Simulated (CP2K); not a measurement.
System: In (slab).

The calculation's input:

```
&GLOBAL
  PROJECT in_workfunction
  RUN_TYPE ENERGY_FORCE
  PRINT_LEVEL LOW
&END GLOBAL
&FORCE_EVAL
  METHOD QS
  &DFT
    BASIS_SET_FILE_NAME BASIS_MOLOPT_UZH
    POTENTIAL_FILE_NAME POTENTIAL_UZH
    &MGRID
      CUTOFF 450
      REL_CUTOFF 60
      NGRIDS 4
    &END MGRID
    &QS
      METHOD GPW
      EPS_DEFAULT 1.0E-10
    &END QS
    &KPOINTS
      SCHEME MONKHORST-PACK 9 9 1
      GAMMA_CENTERED T
      SYMMETRY T
      SYMMETRY_BACKEND SPGLIB
    &END KPOINTS
    &SCF
      SCF_GUESS ATOMIC
      EPS_SCF 1.0E-6
      MAX_SCF 100
      ADDED_MOS 16
      CHOLESKY OFF
      EPS_EIGVAL 1.0E-7
      &DIAGONALIZATION ON
        ALGORITHM STANDARD
      &END DIAGONALIZATION
      &MIXING ON
        METHOD BROYDEN_MIXING
        ALPHA 0.2
        BETA 1.5
        NBUFFER 8
      &END MIXING
      &SMEAR ON
        METHOD FERMI_DIRAC
        ELECTRONIC_TEMPERATURE [K] 580.226
      &END SMEAR
    &END SCF
    &XC
      &XC_FUNCTIONAL PBE
      &END XC_FUNCTIONAL
    &END XC
    &PRINT
      &KPOINTS ON
      &END KPOINTS
      &MULLIKEN ON
      &END MULLIKEN
      &MO ON
        ENERGIES T
        OCCUPATION_NUMBERS T
        &EACH
          QS_SCF 0
        &END EACH
        ADD_LAST NUMERIC
      &END MO
      &LOWDIN ON
      &END LOWDIN
      &HIRSHFELD ON
        SHAPE_FUNCTION DENSITY
      &END HIRSHFELD
      &E_DENSITY_CUBE ON
        STRIDE 1
      &END E_DENSITY_CUBE
      &V_HARTREE_CUBE ON
        STRIDE 1
      &END V_HARTREE_CUBE
      &ELF_CUBE ON
        STRIDE 1
      &END ELF_CUBE
    &END PRINT
  &END DFT
  &SUBSYS
    &CELL
      ABC 3.3354847820 3.3354847820 26.0182858400
      ALPHA_BETA_GAMMA 90.0000000000 90.0000000000 119.9999999996
      PERIODIC XYZ
    &END CELL
    &COORD
      SCALED
      In  0.6666666700 0.3333333400 0.2882588056
      In  0.3333333300 0.6666666600 0.3941294028
      In  0.6666666700 0.3333333400 0.5000000000
      In  0.3333333300 0.6666666600 0.6058705972
      In  0.6666666700 0.3333333400 0.7117411944
    &END COORD
    &KIND In
      BASIS_SET TZVP-MOLOPT-PBE-GTH-q13
      POTENTIAL GTH-PBE-q13
    &END KIND
    &PRINT
      &ATOMIC_COORDINATES ON
      &END ATOMIC_COORDINATES
      &CELL ON
      &END CELL
      &SYMMETRY ON
      &END SYMMETRY
    &END PRINT
  &END SUBSYS
  &PRINT
    &FORCES ON
    &END FORCES
  &END PRINT
&END FORCE_EVAL
```

Run with:

```sh
OMP_NUM_THREADS=1 mpirun -n 2 cp2k.psmp -i in_workfunction.inp -o in_workfunction.out
```

Theory: CP2K, Kohn-Sham DFT of a periodic cell, PBE, GTH-PBE with UZH-TZVP basis.

### What will maps of the valence pseudo-density and electron localisation function show?

In–In (3.36 Å): the density is about 0.12 e/Å³ at the midpoint; the ELF is about 0.25 at the midpoint: no shared electron pair shows on this line.

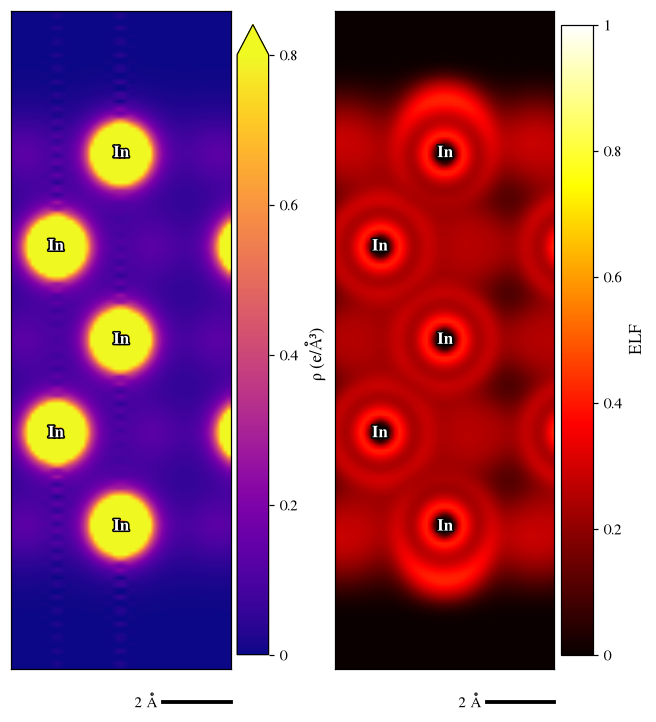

Computed valence pseudo-density and electron localisation function on the (110) plane of the calculation cell, a cut from vacuum to vacuum, in this order. 

Time and hardware: the CP2K run behind this needed 95 s on 2 MPI ranks of Arm Neoverse V2. The host was shared with other jobs, which can slow a run.
